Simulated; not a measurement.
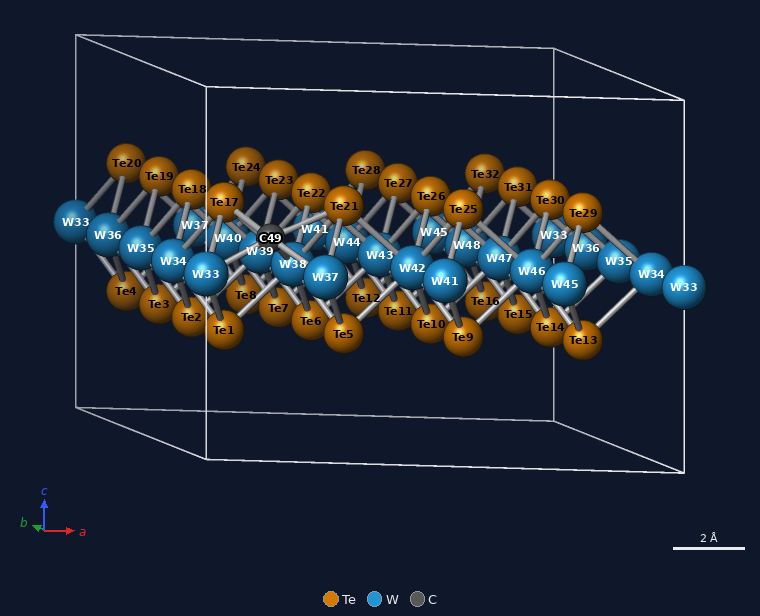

*The starting structure (ball-and-stick view of the cell of the calculation, with the vacuum cut short, seen slightly off an axis; atoms are numbered from 1 in the order of the input). An atom can appear more than once, as a periodic image.*

Near neighbours in the periodic cell (some may lie outside the picture): Te has 3 W at 2.73 Å; Te has 1 C at 2.15 to 2.32 Å and 3 W at 2.73 Å; W has 1 C at 2.13 to 2.30 Å and 6 Te at 2.73 Å; W has 6 Te at 2.73 Å; C has 3 Te at 2.15 to 2.32 Å and 3 W at 2.13 to 2.30 Å.

**Run report: W$_{16}$Te$_{32}$C, geometry relaxation (part 1 of 3)**

- system: W$_{16}$Te$_{32}$C (defect cell, 49 atoms in the cell)
- method: DFT PBE+D3(BJ), scalar-relativistic, plane waves, PAW

The structure derives from a Materials Project entry. The run did not end well. It belongs to a series of runs on one base structure; here: C interstitial, charge +0, atoms relaxed at the host's cell. Figures and captions count atoms from 1; the log counts them from 0 in places.

### The input
```yaml
crystal:
  lattice:
    - [14.0373467332, 0.0, 0.0]
    - [-7.0186733666, 12.1566988727, 0.0]
    - [0.0, 0.0, 17.3504280347]
  atoms:
    - { symbol: Te, position: [0.0833333333, 0.1666666667, 0.8948511391] }
    - { symbol: Te, position: [0.0833333333, 0.4166666667, 0.8948511391] }
    - { symbol: Te, position: [0.0833333333, 0.6666666667, 0.8948511391] }
    - { symbol: Te, position: [0.0833333333, 0.9166666667, 0.8948511391] }
    - { symbol: Te, position: [0.3333333333, 0.1666666667, 0.8948511391] }
    - { symbol: Te, position: [0.3333333333, 0.4166666667, 0.8948511391] }
    - { symbol: Te, position: [0.3333333333, 0.6666666667, 0.8948511391] }
    - { symbol: Te, position: [0.3333333333, 0.9166666667, 0.8948511391] }
    - { symbol: Te, position: [0.5833333333, 0.1666666667, 0.8948511391] }
    - { symbol: Te, position: [0.5833333333, 0.4166666667, 0.8948511391] }
    - { symbol: Te, position: [0.5833333333, 0.6666666667, 0.8948511391] }
    - { symbol: Te, position: [0.5833333333, 0.9166666667, 0.8948511391] }
    - { symbol: Te, position: [0.8333333333, 0.1666666667, 0.8948511391] }
    - { symbol: Te, position: [0.8333333333, 0.4166666667, 0.8948511391] }
    - { symbol: Te, position: [0.8333333333, 0.6666666667, 0.8948511391] }
    - { symbol: Te, position: [0.8333333333, 0.9166666667, 0.8948511391] }
    - { symbol: Te, position: [0.0833333333, 0.1666666667, 0.1051488609] }
    - { symbol: Te, position: [0.0833333333, 0.4166666667, 0.1051488609] }
    - { symbol: Te, position: [0.0833333333, 0.6666666667, 0.1051488609] }
    - { symbol: Te, position: [0.0833333333, 0.9166666667, 0.1051488609] }
    - { symbol: Te, position: [0.3333333333, 0.1666666667, 0.1051488609] }
    - { symbol: Te, position: [0.3333333333, 0.4166666667, 0.1051488609] }
    - { symbol: Te, position: [0.3333333333, 0.6666666667, 0.1051488609] }
    - { symbol: Te, position: [0.3333333333, 0.9166666667, 0.1051488609] }
    - { symbol: Te, position: [0.5833333333, 0.1666666667, 0.1051488609] }
    - { symbol: Te, position: [0.5833333333, 0.4166666667, 0.1051488609] }
    - { symbol: Te, position: [0.5833333333, 0.6666666667, 0.1051488609] }
    - { symbol: Te, position: [0.5833333333, 0.9166666667, 0.1051488609] }
    - { symbol: Te, position: [0.8333333333, 0.1666666667, 0.1051488609] }
    - { symbol: Te, position: [0.8333333333, 0.4166666667, 0.1051488609] }
    - { symbol: Te, position: [0.8333333333, 0.6666666667, 0.1051488609] }
    - { symbol: Te, position: [0.8333333333, 0.9166666667, 0.1051488609] }
    - { symbol: W, position: [0.0, 0.0, 0.0] }
    - { symbol: W, position: [0.0, 0.25, 0.0] }
    - { symbol: W, position: [0.0, 0.5, 0.0] }
    - { symbol: W, position: [0.0, 0.75, 0.0] }
    - { symbol: W, position: [0.25, 0.0, 0.0] }
    - { symbol: W, position: [0.25, 0.25, 0.0] }
    - { symbol: W, position: [0.25, 0.5, 0.0] }
    - { symbol: W, position: [0.25, 0.75, 0.0] }
    - { symbol: W, position: [0.5, 0.0, 0.0] }
    - { symbol: W, position: [0.5, 0.25, 0.0] }
    - { symbol: W, position: [0.5, 0.5, 0.0] }
    - { symbol: W, position: [0.5, 0.75, 0.0] }
    - { symbol: W, position: [0.75, 0.0, 0.0] }
    - { symbol: W, position: [0.75, 0.25, 0.0] }
    - { symbol: W, position: [0.75, 0.5, 0.0] }
    - { symbol: W, position: [0.75, 0.75, 0.0] }
    - { symbol: C, position: [0.15625, 0.078125, 0.0555555556] }
  host:
    lattice:
      - [3.5093366833, 0.0, 0.0]
      - [-1.7546683417, 3.0391747182, 0.0]
      - [0.0, 0.0, 17.3504280347]
    atoms:
      - { symbol: Te, position: [0.3333333333, 0.6666666667, 0.8948511391] }
      - { symbol: Te, position: [0.3333333333, 0.6666666667, 0.1051488609] }
      - { symbol: W, position: [0.0, 0.0, 0.0] }
basis:
  ecutwfc: 420
  xc_grid: 2
kpoints:
  mp_grid: { grid: [2, 2, 2], shift: [0.0, 0.0, 0.0] }
hamiltonian:
  xc: pbe
  dispersion: d3bj
scf:
  occupations: { method: gaussian, width: 0.01 }
output:
  forces: true
  stress: false
  eigenvalues: true
  charged_corrections:
    defect_position: [0.15625, 0.078125, 0.05555556]
    epsilon: [[8.4701, 0.0, 0.0], [0.0, 8.4701, 0.0], [0.0, 0.0, 1.5764]]
  write_density: true
  write_potential: true
  elf: true
  volumetric_format: npy
relax:
  adjacent_minimum: "off"
  f_tol: 0.025
  max_steps: 45
```

Launched with:
```bash
dft run input.yaml --threads 4 --pin off --max-ram 10240MiB --backend cpu --events-out ev --progress --plain --runs-dir out
```

### What the program printed
```
Engine: dft, x86_64-unknown-linux-gnu
Pseudopotentials: kind: paw
Pseudopotential: Te, paw, valence charge 16, recommended cutoff 420 eV (normal), Te.paw
Pseudopotential: W, paw, valence charge 14, recommended cutoff 420 eV (normal), W.paw
Pseudopotential: C, paw, valence charge 4, recommended cutoff 420 eV (normal), C.paw
Functional definition: PBE
  parameter kappa = 0.804
  parameter beta = 0.06672455060314922
  exchange = pbe_x(kappa = kappa, mu = beta*pi^2/3)
  correlation = pbe_c(beta = beta)
Crystal: 49 atoms, lattice volume = 2960.812 Å³
Basis set: ecut = 420 eV, 57927 PW (Γ), exchange–correlation on 192×192×240 points (8 copies of the dense FFT grid, shifted against one another)
Bands: 444, of which v1, the nominal top of the filled ones, is band 370 counted from 1 (369 counted from 0)
Symmetry: 2 space group operations
Space group: Cm (ITA 8), of the structure as read, at distance tolerance 1.4e-4 Å
k-points: 6 of 8
Non-local potential: Te, projectors of the file, l = 0: 2, l = 1: 2, l = 2: 2, l = 3: 2
Non-local potential: W, projectors of the file, l = 0: 3, l = 1: 2, l = 2: 2, l = 3: 1
Non-local potential: C, projectors of the file, l = 0: 2, l = 1: 2, l = 2: 1
PAW form: soft (Blöchl's): semilocal exchange-correlation on the pseudo side does not see the compensation charge
PAW one-centre angular grid: Te, 590 points (default); XC on 64 Gauss nodes
PAW one-centre angular grid: W, 590 points (default); XC on 64 Gauss nodes
PAW one-centre angular grid: C, 110 points (default); XC on 64 Gauss nodes
Initial density: superposition of atomic densities (neutral atoms: chi_scale 0, normalization atom), corrected by the library's trained network
Initial wavefunctions: pseudopotential atomic-orbital guess
Functional: x = pbe(κ = 0.804, μ = 0.2195149727645171), c = pbe(β = 0.06672455060314922)
SCF iter   1: F=—  HF=-389782.402435 eV  |F-HF|=—  |Δ(HF+E_count)|=         —  Δρ=4.73e-3  dr2=1.12e0  ethr=1.77e-3  ⟨swp⟩=7.8  Hψ=10954  notcnv=0  defer=19
preconditioner: auto → Resta (q_TF=auto, 2.165 Å⁻¹)  ε∞=3.4  [insulator: Δε(μ)=0.041 eV  Ē_g=7.464 eV  σ=0.010 eV  W_gap=1.00  n_scr=514 (ndim 8)  ℏωp=11.7 eV  f_vac=0.574  D(μ)=0.97/eV (n_scr^D=0)  ε∞_Penn≈3.4  vacuum switching on, ρ_ref=4.0e-3 e/Å³]
SCF iter   2: F=—  HF=-389782.505875 eV  |F-HF|=—  |Δ(HF+E_count)|=   1.03e-1  Δρ=4.03e-3  dr2=2.37e0  ethr=1.51e-4  ⟨swp⟩=3.2  Hψ=4016  notcnv=0  defer=410
preconditioner: auto → LDOS  [metal: Δε(μ)=0.004 eV  Ē_g=7.463 eV  σ=0.010 eV  W_gap=0.24  n_scr=514 (ndim 8)  ℏωp=11.7 eV  f_vac=0.574  D(μ)=53.89/eV (n_scr^D=292)  β→1.0]
SCF iter   3: F=—  HF=-389782.408824 eV  |F-HF|=—  |Δ(HF+E_count)|=   9.71e-2  Δρ=1.84e-3  dr2=2.67e-1  ethr=1.51e-4  ⟨swp⟩=4.0  Hψ=5476  notcnv=0  defer=410
SCF iter   4: F=—  HF=-389782.383458 eV  |F-HF|=—  |Δ(HF+E_count)|=   2.54e-2  Δρ=7.81e-4  dr2=3.75e-2  ethr=3.61e-5  ⟨swp⟩=3.8  Hψ=4998  notcnv=0  defer=408
SCF iter   5: F=—  HF=-389782.381695 eV  |F-HF|=—  |Δ(HF+E_count)|=   1.76e-3  Δρ=3.43e-4  dr2=8.73e-3  ethr=5.07e-6  ⟨swp⟩=3.0  Hψ=2986  notcnv=0  defer=408
SCF iter   6: F=—  HF=-389782.382635 eV  |F-HF|=—  |Δ(HF+E_count)|=   9.40e-4  Δρ=2.72e-4  dr2=5.64e-3  ethr=1.18e-6  ⟨swp⟩=2.2  Hψ=3271  notcnv=0  defer=408
SCF iter   7: F=—  HF=-389782.382560 eV  |F-HF|=—  |Δ(HF+E_count)|=   7.50e-5  Δρ=2.51e-4  dr2=3.30e-3  ethr=7.62e-7  ⟨swp⟩=1.3  Hψ=2622  notcnv=0  defer=408
SCF iter   8: F=—  HF=-389782.382513 eV  |F-HF|=—  |Δ(HF+E_count)|=   4.63e-5  Δρ=1.84e-4  dr2=1.61e-3  ethr=4.46e-7  ⟨swp⟩=2.0  Hψ=2954  notcnv=0  defer=408
SCF iter   9: F=—  HF=-389782.382476 eV  |F-HF|=—  |Δ(HF+E_count)|=   3.77e-5  Δρ=1.31e-4  dr2=8.47e-4  ethr=2.18e-7  ⟨swp⟩=2.3  Hψ=3136  notcnv=0  defer=408
SCF iter  10: F=—  HF=-389782.382486 eV  |F-HF|=—  |Δ(HF+E_count)|=   1.03e-5  Δρ=7.62e-5  dr2=3.20e-4  ethr=1.14e-7  ⟨swp⟩=2.5  Hψ=3137  notcnv=0  defer=408
SCF iter  11: F=—  HF=-389782.382504 eV  |F-HF|=—  |Δ(HF+E_count)|=   1.78e-5  Δρ=5.36e-5  dr2=1.60e-4  ethr=4.32e-8  ⟨swp⟩=2.2  Hψ=3143  notcnv=0  defer=408
SCF iter  12: F=—  HF=-389782.382514 eV  |F-HF|=—  |Δ(HF+E_count)|=   1.06e-5  Δρ=3.90e-5  dr2=8.87e-5  ethr=2.16e-8  ⟨swp⟩=2.0  Hψ=2924  notcnv=0  defer=408
SCF iter  13: F=—  HF=-389782.382518 eV  |F-HF|=—  |Δ(HF+E_count)|=   3.66e-6  Δρ=3.10e-5  dr2=5.21e-5  ethr=1.20e-8  ⟨swp⟩=2.0  Hψ=2682  notcnv=0  defer=408
SCF iter  14: F=—  HF=-389782.382521 eV  |F-HF|=—  |Δ(HF+E_count)|=   3.11e-6  Δρ=2.60e-5  dr2=4.11e-5  ethr=7.04e-9  ⟨swp⟩=2.0  Hψ=3134  notcnv=0  defer=408
SCF iter  15: F=—  HF=-389782.382523 eV  |F-HF|=—  |Δ(HF+E_count)|=   2.09e-6  Δρ=1.97e-5  dr2=2.95e-5  ethr=5.56e-9  ⟨swp⟩=2.0  Hψ=2818  notcnv=0  defer=408
SCF iter  16: F=—  HF=-389782.382523 eV  |F-HF|=—  |Δ(HF+E_count)|=   1.35e-7  Δρ=1.72e-5  dr2=2.24e-5  ethr=3.99e-9  ⟨swp⟩=2.0  Hψ=2270  notcnv=0  defer=408
SCF iter  17: F=—  HF=-389782.382523 eV  |F-HF|=—  |Δ(HF+E_count)|=   2.26e-7  Δρ=1.42e-5  dr2=1.74e-5  ethr=3.03e-9  ⟨swp⟩=2.0  Hψ=2347  notcnv=0  defer=408
SCF iter  18: F=-389782.382515 eV  HF=-389782.382523 eV  |F-HF|=7.79e-6  |Δ(HF+E_count)|=   2.02e-7  Δρ=1.21e-5  dr2=1.20e-5  ethr=2.11e-9  ⟨swp⟩=22.8  Hψ=25499  notcnv=0
SCF 1 converged in 18 iterations: F = -389782.382515 eV  dr2 = 1.20e-5
  greatest PAW one-centre occupation: 0.999 electrons in one spin orbital (limit 2), on the W atom at site 46 (counted from 0), in its partial waves of l = 0
relax step   1: F+E_penalty+E_count = -389782.38251529 eV  Δ(F+E_penalty+E_count) = +0.000e0 eV  max|allowed force component| = 2.514e0 eV/Å  Δτ_max = 0.0000 Å  (18 SCF iters, dr2 threshold 1.56e-5 eV, accepted)
Initial density: handed on by an earlier stage of this run
Initial wavefunctions: those handed on with the density
iter 1 solved again at ethr=1.71e-4 eV; its pass at ethr=3.10e-3 eV (dr2=1.27e0 eV) is discarded
SCF iter   1: F=—  HF=-389783.774506 eV  |F-HF|=—  |Δ(HF+E_count)|=         —  Δρ=5.69e-3  dr2=1.26e0  ethr=1.71e-4  ⟨swp⟩=2.0  Hψ=9845  notcnv=0  defer=388
preconditioner: auto → Resta (q_TF=auto, 2.165 Å⁻¹)  ε∞=3.5  [insulator: Δε(μ)=0.128 eV  Ē_g=7.429 eV  σ=0.010 eV  W_gap=1.00  n_scr=514 (ndim 8)  ℏωp=11.7 eV  f_vac=0.574  D(μ)=0.00/eV (n_scr^D=0)  ε∞_Penn≈3.5  vacuum switching on, ρ_ref=4.0e-3 e/Å³]
SCF iter   2: F=—  HF=-389783.668283 eV  |F-HF|=—  |Δ(HF+E_count)|=   1.06e-1  Δρ=4.16e-3  dr2=1.58e0  ethr=1.70e-4  ⟨swp⟩=5.7  Hψ=3854  notcnv=0  defer=388
preconditioner: auto → LDOS  [insulator: Δε(μ)=0.013 eV  Ē_g=7.429 eV  σ=0.010 eV  W_gap=0.64  n_scr=514 (ndim 8)  ℏωp=11.7 eV  f_vac=0.574  D(μ)=52.13/eV (n_scr^D=284)  ε∞_Penn≈3.5  β→1.0]
SCF iter   3: F=—  HF=-389783.557660 eV  |F-HF|=—  |Δ(HF+E_count)|=   1.11e-1  Δρ=2.04e-3  dr2=1.92e-1  ethr=1.70e-4  ⟨swp⟩=3.3  Hψ=3752  notcnv=0  defer=391
SCF iter   4: F=—  HF=-389783.541610 eV  |F-HF|=—  |Δ(HF+E_count)|=   1.60e-2  Δρ=6.66e-4  dr2=3.68e-2  ethr=2.59e-5  ⟨swp⟩=3.3  Hψ=3417  notcnv=0  defer=402
SCF iter   5: F=—  HF=-389783.541627 eV  |F-HF|=—  |Δ(HF+E_count)|=   1.69e-5  Δρ=5.65e-4  dr2=3.00e-2  ethr=4.97e-6  ⟨swp⟩=2.0  Hψ=2830  notcnv=0  defer=402
SCF iter   6: F=—  HF=-389783.541397 eV  |F-HF|=—  |Δ(HF+E_count)|=   2.30e-4  Δρ=4.84e-4  dr2=2.00e-2  ethr=4.06e-6  ⟨swp⟩=1.7  Hψ=2266  notcnv=0  defer=402
SCF iter   7: F=—  HF=-389783.541047 eV  |F-HF|=—  |Δ(HF+E_count)|=   3.50e-4  Δρ=4.38e-4  dr2=1.79e-2  ethr=2.70e-6  ⟨swp⟩=2.0  Hψ=2630  notcnv=0  defer=402
SCF iter   8: F=—  HF=-389783.540159 eV  |F-HF|=—  |Δ(HF+E_count)|=   8.89e-4  Δρ=2.87e-4  dr2=8.46e-3  ethr=2.41e-6  ⟨swp⟩=2.0  Hψ=2950  notcnv=0  defer=402
SCF iter   9: F=—  HF=-389783.539942 eV  |F-HF|=—  |Δ(HF+E_count)|=   2.17e-4  Δρ=2.18e-4  dr2=3.01e-3  ethr=1.14e-6  ⟨swp⟩=2.0  Hψ=2613  notcnv=0  defer=402
SCF iter  10: F=—  HF=-389783.539823 eV  |F-HF|=—  |Δ(HF+E_count)|=   1.19e-4  Δρ=1.17e-4  dr2=1.18e-3  ethr=4.07e-7  ⟨swp⟩=2.0  Hψ=3175  notcnv=0  defer=402
SCF iter  11: F=—  HF=-389783.539764 eV  |F-HF|=—  |Δ(HF+E_count)|=   5.84e-5  Δρ=7.21e-5  dr2=5.68e-4  ethr=1.60e-7  ⟨swp⟩=2.0  Hψ=2981  notcnv=0  defer=402
SCF iter  12: F=—  HF=-389783.539753 eV  |F-HF|=—  |Δ(HF+E_count)|=   1.11e-5  Δρ=5.30e-5  dr2=2.95e-4  ethr=7.67e-8  ⟨swp⟩=2.0  Hψ=2683  notcnv=0  defer=402
SCF iter  13: F=—  HF=-389783.539750 eV  |F-HF|=—  |Δ(HF+E_count)|=   3.25e-6  Δρ=3.93e-5  dr2=1.34e-4  ethr=3.99e-8  ⟨swp⟩=2.0  Hψ=4240  notcnv=0  defer=402
SCF iter  14: F=-389783.539693 eV  HF=-389783.539747 eV  |F-HF|=5.44e-5  |Δ(HF+E_count)|=   3.06e-6  Δρ=2.52e-5  dr2=6.64e-5  ethr=1.35e-8  ⟨swp⟩=23.8  Hψ=29554  notcnv=0
SCF 2 converged in 14 iterations: F = -389783.539693 eV  dr2 = 6.64e-5
relax step   2: F+E_penalty+E_count = -389783.53969261 eV  Δ(F+E_penalty+E_count) = -1.157e0 eV  max|allowed force component| = 3.565e0 eV/Å  Δτ_max = 0.1948 Å  (14 SCF iters, dr2 threshold 1.00e-4 eV, accepted)
```

The PBE+D3(BJ) relaxation behind this (49 atoms in its input) was stopped at its time limit after 13 min of wall time on 4 threads of AMD EPYC 9R45 (Zen 5), with a peak memory of 8.5 GiB. The machine was shared, and the program was a development build.
